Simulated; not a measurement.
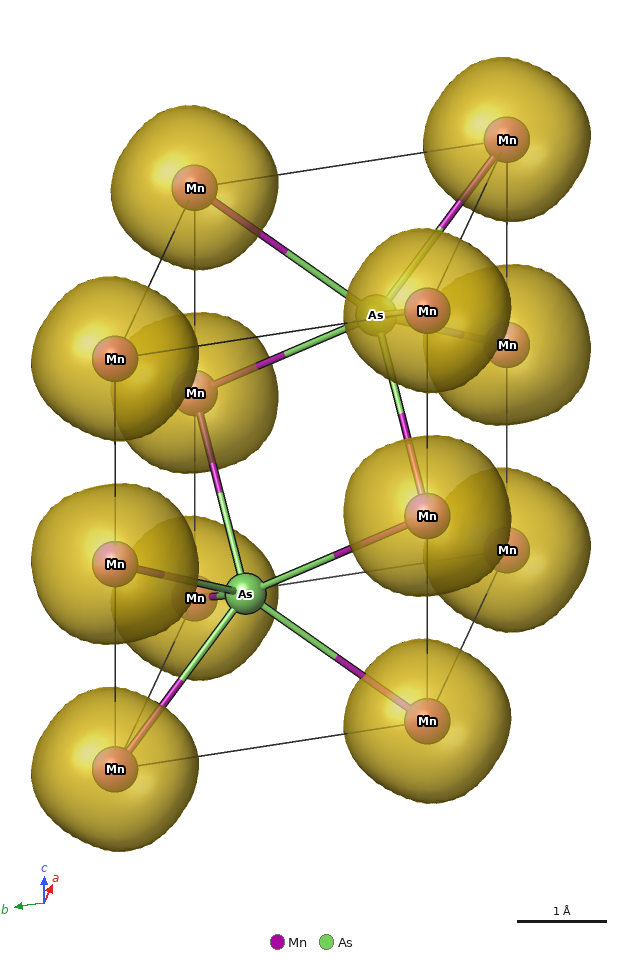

Figure. MnAs. Isosurface of the spin density at +0.2 e/Å³ (yellow), seen at an oblique angle. Sticks mark near contacts.

Space group P6₃/mmc; started from the MnAs prototype; computed pressure about 14 GPa in this cell; spin-polarised.

These are results of DFT HSE06, scalar-relativistic, plane waves, PAW, not measurements.

In a PAW calculation such maps are meaningful between the atoms, not at the nuclei.

```
Mn As
1.0
     3.64843    0.00000    0.00000
    -1.82421    3.15963    0.00000
     0.00000    0.00000    5.49617
Mn As
2 2
Cartesian
  0.0000 0.0000 0.0000
  0.0000 0.0000 2.7481
  0.0000 2.1064 1.3740
  1.8242 1.0532 4.1221
```

Where is the spin, and how is it ordered?

The largest spin moments sit on Mn: +3.8 μB (×2) in one cell of 4 atoms, with smaller moments on other sites: As (up to −0.20 μB): parallel main moments (a ferromagnetic arrangement) in this solution. The cell of the calculation (4 atoms) carries 7.4 μB of net spin moment.

Cost: the HSE06 single point behind this (4 atoms in its input) took 1.9 min (wall time) on 4 threads of Arm Neoverse V2, with a peak memory of 2.9 GiB. Command: `dft run input.yaml --threads 4 --pin off --max-ram 7168MiB --backend cpu --events-out ev --progress --plain --runs-dir out`. The host was shared, and the program was a development build.
